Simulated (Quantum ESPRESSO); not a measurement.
**BaTi2Bi2O: 7 runs along one coordinate**

System: BaTi2Bi2O (6 atoms in the cell).
Method: Kohn-Sham DFT of a periodic cell, LDA, PseudoDojo 0.4.1 SR LDA standard, no spin polarisation (Quantum ESPRESSO 7.5).

The 7 runs differ only in the geometry, by an even scaling of the cell at fixed fractional positions. The structure derives from a Materials Project entry.

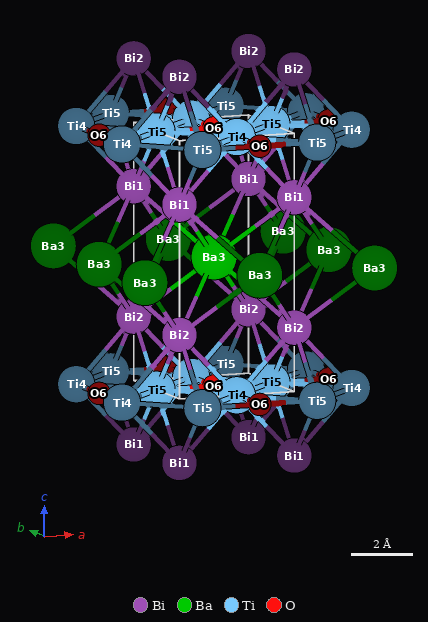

Figure 1. The structure of run 4 (ball-and-stick view of the cell of the calculation, seen slightly off an axis; neighbours outside the cell are drawn fainter; atoms are numbered from 1 in the order of the input). An atom can appear more than once, as a periodic image.

## Input of run 4
```
&CONTROL
  calculation = 'scf'
  prefix = 'pwscf'
  outdir = './tmp'
  pseudo_dir = './pseudo'
  tstress = .true.
  disk_io = 'nowf'
/
&SYSTEM
  ibrav = 0
  nat = 6
  ntyp = 4
  ecutwfc = 84
  nbnd = 46
  occupations = 'smearing'
  smearing = 'fd'
  degauss = 0.00367493
/
&ELECTRONS
  conv_thr = 1.2d-09
  electron_maxstep = 120
  mixing_beta = 0.5
/
ATOMIC_SPECIES
Bi   208.9804 Bi.upf
Ba   137.3270 Ba.upf
Ti    47.8670 Ti.upf
O     15.9990 O.upf
CELL_PARAMETERS angstrom
   4.1153140000    0.0000000000    0.0000000000
   0.0000000000    4.1153140000    0.0000000000
   0.0000000000    0.0000000000    8.7072780000
ATOMIC_POSITIONS crystal
Bi     0.0000000000    0.0000000000    0.7524360000
Bi     0.0000000000    0.0000000000    0.2475640000
Ba     0.5000000000    0.5000000000    0.5000000000
Ti     0.5000000000    0.0000000000    0.0000000000
Ti     0.0000000000    0.5000000000    0.0000000000
O      0.5000000000    0.5000000000    0.0000000000
K_POINTS automatic
7 7 3 0 0 0
```

Command:
```bash
OMP_NUM_THREADS=1 mpirun -n 2 pw.x -nk 2 -in pw.in > pw.out
```

Run 5 differs from it as follows:
```diff
-   4.1153140000    0.0000000000    0.0000000000
-   0.0000000000    4.1153140000    0.0000000000
-   0.0000000000    0.0000000000    8.7072780000
+   4.1425685294    0.0000000000    0.0000000000
+   0.0000000000    4.1425685294    0.0000000000
+   0.0000000000    0.0000000000    8.7649437733
```

## Results, with one run withheld

| run | volume per atom (Å³) | free energy per atom, from the lowest run given (meV) | pressure (GPa) |
| --- | --- | --- | --- |
| 1 | 23.103 | 0.00 | −1.67 |
| 2 | 23.594 | 7.65 | −3.30 |
| 3 | 24.086 | 20.01 | −4.75 |
| 4 | 24.577 | 36.57 | −6.04 |
| 5 | 25.069 | ? | ? |
| 6 | 25.561 | 80.45 | −8.20 |
| 7 | 26.052 | 106.99 | −9.10 |

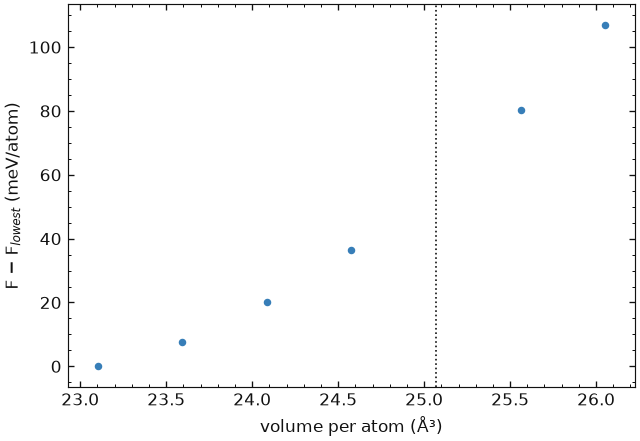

Figure 2. Free energy per atom of the runs given; the dotted line marks run 5.

What should run 5 give?

A cubic polynomial in V^(−2/3) (the Birch–Murnaghan form), fitted to the 6 runs given, misses them by at most 0.02 meV per atom. With x = V^(−2/3) − 0.11868 Å⁻², it reads F = 32.213 − 11051 x + 8.7378e+05 x² + 1.2969e+06 x³ (meV per atom). At run 5 it gives 56.84 meV per atom, and the run itself gives 56.86. The slope of the fit gives a pressure −dF/dV of −7.17 GPa there, and the run prints −7.18 GPa. The fit has no minimum inside this range.

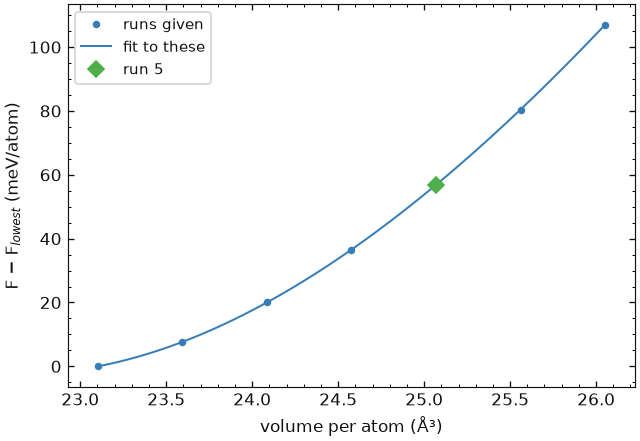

Figure 3. The fit and the withheld run.

## Some lines of the output (run 5)
```
[...]
     total energy              =    -654.82752042 Ry
     total energy              =    -654.82620832 Ry
     total energy              =    -654.82946277 Ry
     total energy              =    -654.82958217 Ry
     total energy              =    -654.82959665 Ry
     total energy              =    -654.82959998 Ry
     total energy              =    -654.82960166 Ry
     total energy              =    -654.82960168 Ry
     total energy              =    -654.82960170 Ry
     the Fermi energy is    10.8191 ev
!    total energy              =    -654.82960170 Ry
     The total energy is F=E-TS. E is the sum of the following terms:
     Computing stress (Cartesian axis) and pressure
          total   stress  (Ry/bohr**3)                   (kbar)     P=      -71.79
```

Notes: Spin–orbit coupling is left out, which matters for Bi.

Timing: 7 timed runs behind this (LDA single point; inputs of 6 atoms) took 72 to 87 s of wall time each (median 83 s), on 2 MPI ranks of Intel Xeon 6975P-C (Granite Rapids). The hosts were shared with other jobs, which can slow a run.
